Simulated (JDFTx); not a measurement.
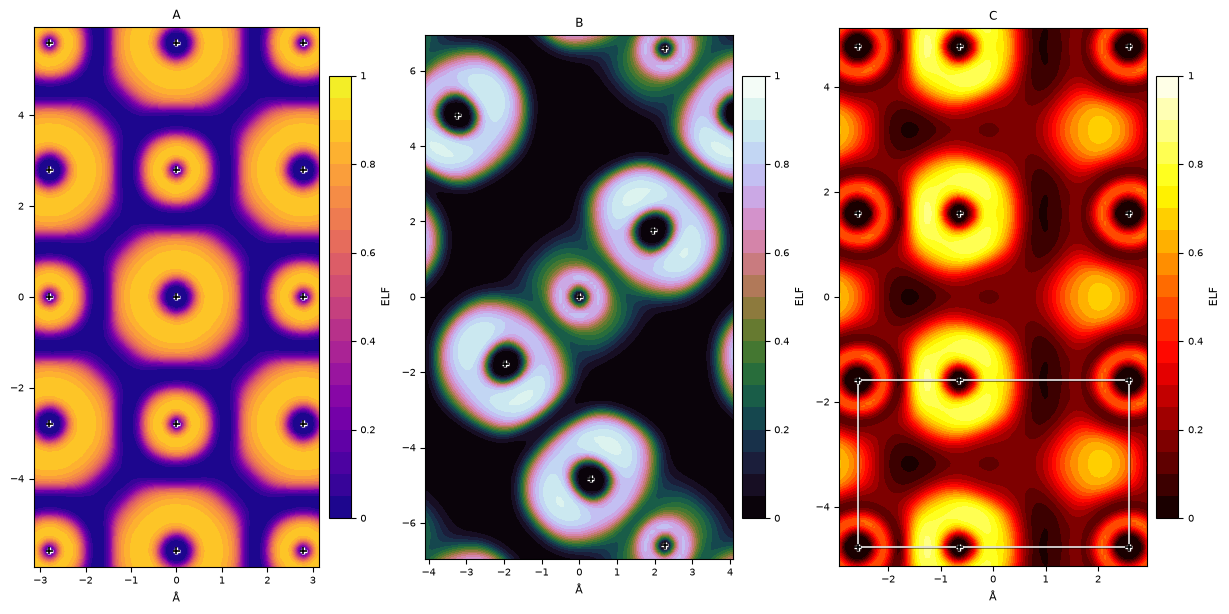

The ELF of 3 systems, each on a plane through atoms (crosses mark nuclei in the plane).

All numbers below come from Kohn-Sham DFT of a periodic cell, PBEsol, PseudoDojo-SR-PBEsol-0.4.1-standard (JDFTx 1.7.0 (patched build)).

System 1: HgI$_{2}$, the (100) plane of the conventional cell. Space group Cmc2₁.

```cif
data_structure
_symmetry_space_group_name_H-M 'P 1'
_symmetry_Int_Tables_number 1
_cell_length_a 4.8802
_cell_length_b 7.4709
_cell_length_c 13.1936
_cell_angle_alpha 90.000
_cell_angle_beta 90.000
_cell_angle_gamma 90.000
_cell_volume 481.03
loop_
_atom_site_label
_atom_site_type_symbol
_atom_site_fract_x
_atom_site_fract_y
_atom_site_fract_z
_atom_site_occupancy
Hg1 Hg 0.00000 0.84792 0.49629 1
Hg2 Hg 0.50000 0.34792 0.49629 1
Hg3 Hg 0.00000 0.15208 0.99629 1
Hg4 Hg 0.50000 0.65208 0.99629 1
I1 I 0.00000 0.11178 0.63008 1
I2 I 0.50000 0.61178 0.63008 1
I3 I 0.00000 0.88822 0.13008 1
I4 I 0.50000 0.38822 0.13008 1
I5 I 0.00000 0.58453 0.36183 1
I6 I 0.50000 0.08453 0.36183 1
I7 I 0.00000 0.41547 0.86183 1
I8 I 0.50000 0.91547 0.86183 1
```

System 2: GaN, the (11̄0) plane of the conventional cell. Space group P6₃mc.

```xyz
4
Lattice="3.1800 0.0000 0.0000 -1.5900 2.7540 0.0000 0.0000 0.0000 5.1660" Properties=species:S:1:pos:R:3 pbc="T T T"
Ga    1.5900    0.9180    2.5830
Ga    0.0000    1.8360    0.0000
N     1.5900    0.9180    4.5203
N     0.0000    1.8360    1.9373
```

System 3: NaCl, the (001) plane of the conventional cell. Space group Fm-3m; a cell that goes back to a database of computed crystals (as listed there, or changed since), not necessarily the ambient phase.

Q: Which map belongs to which system?

A: Panel A is system 3, NaCl: the plane holds Cl and Na. Na–Cl (2.79 Å): the ELF peaks at about 0.90 in the valence shell of Cl, 0.8 Å from its nucleus, and falls to about 0 next to Na (a largely ionic contact). Panel B is system 1, HgI$_{2}$: the plane holds Hg and I. Hg–I (2.65 Å): the ELF is about 0.50 at the midpoint. Panel C is system 2, GaN: the plane holds Ga and N. Ga–N (1.94 Å): the ELF peaks at about 0.85 in the valence shell of N, 0.6 Å from its nucleus, and is about 0.45 at the midpoint.

Wall-clock times: PBEsol single point (2 runs, 2 to 4 atoms), 94 s to 2.7 min each on one thread; PBEsol cell relaxation (6 atoms), 23 min on 2 threads. They ran on various Arm Neoverse and Intel Xeon processors. Launch command of the longest: `jdftx -c 2 -i HgI2.in -o HgI2.out`. This isn't a like-for-like benchmark. The hosts were shared, so the times are rough.
